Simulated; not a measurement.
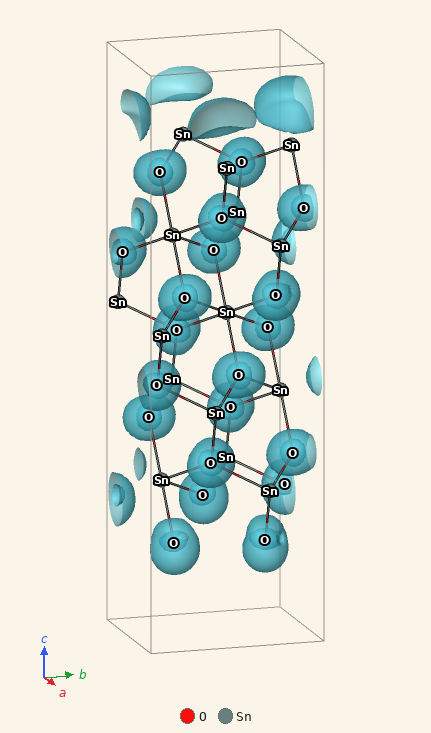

SnO$_{2}$ (slab). Isosurface of the electron localisation function at 0.75 (cyan), seen slightly off an axis. Only the valence region is drawn (cores and ρ < 0.01 e/Å³ removed). Sticks mark near contacts.

Not relaxed (largest force 1.4 eV/Å).

All numbers below come from an electronic-structure code, DFT PBEsol, scalar-relativistic, plane waves, PAW.

Core electrons are frozen (PAW), and the valence fields are smoothed inside the atomic spheres.

What do the ELF domains correspond to?

The surface consists of two lobes on Sn, pointing away from the bonds (lone pairs) and 20 regions wrapped around O (the valence shell of each), counted in one cell of 30 atoms. Counts are for one cell; the picture repeats the cell along the surface.

Values along some short contacts:
Sn–O (2.07 Å): the ELF peaks at about 0.80 in the valence shell of O, 0.6 Å from its nucleus, and is about 0.25 at the midpoint; no shared electron pair shows on this line.

Time and hardware: the PBEsol single point behind this (30 atoms in its input) needed 2.5 min of wall time on 4 threads of Arm Neoverse V1, with a peak memory of 2.8 GiB. The host was shared, so the time is rough. The program was a development build.
